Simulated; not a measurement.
```
Si O
1.0
    -4.96293    0.00000    0.02258
    -0.04094    0.00000   -8.84195
     0.00000   -8.22951    0.00000
Si O
8 16
Direct
  0.58406 0.83569 0.56268
  0.08406 0.33569 0.56268
  0.91603 0.66440 0.06268
  0.41603 0.16440 0.06268
  0.08406 0.66431 0.43732
  0.58406 0.16431 0.43732
  0.41603 0.83578 0.93732
  0.91603 0.33578 0.93732
  0.33389 0.77882 0.45448
  0.83389 0.27882 0.45448
  0.16620 0.72127 0.95448
  0.66620 0.22127 0.95448
  0.17566 0.49998 0.49995
  0.67566 0.99998 0.49995
  0.66619 0.77894 0.04556
  0.16619 0.27894 0.04556
  0.00003 0.65639 0.25000
  0.50003 0.15639 0.25000
  0.82443 0.50011 0.99995
  0.32443 0.00011 0.99995
  0.83390 0.72115 0.54556
  0.33390 0.22115 0.54556
  0.50006 0.84370 0.75000
  0.00006 0.34370 0.75000
```

Space group C222₁; a structure from a database of computed crystals, not necessarily the ambient phase; changed on purpose from its base cell (volume × 1.03, shape and atoms relaxed).

The calculation used DFT LDA, scalar-relativistic, plane waves, PAW.

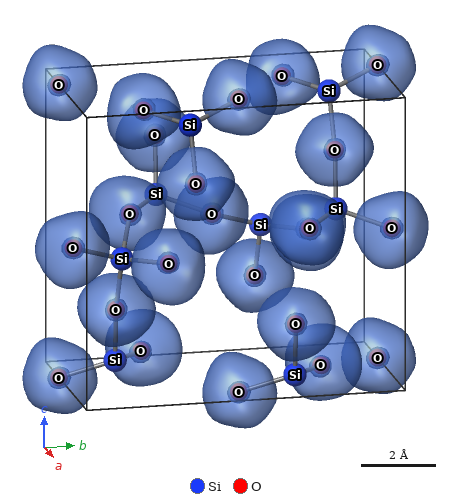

SiO₂. Isosurface of the electron localisation function at 0.6 (blue), seen slightly off an axis. Core shells and regions of very low density are left out. Sticks mark near contacts.

> Describe the localisation domains.

At this value the surface marks out 16 regions on O in which the atom's valence shell and bonds are merged, counted in one cell of 24 atoms. Any copies at cell faces, edges or corners count once. Along the contacts the grid gives the following. Si–O (1.60 Å): the ELF peaks at about 0.85 between the atoms; a short, strongly polar bond.

The LDA fixed-volume relaxation behind this (12 atoms in its input) took 2.5 min on 2 threads of AMD EPYC 7R43 (Zen 3), with a peak memory of 0.68 GiB. The command was `dft run input.yaml --threads 2 --pin off --max-ram 5120MiB --backend cpu --events-out ev --progress --plain --runs-dir out`. The host was shared, and the program was a development build.
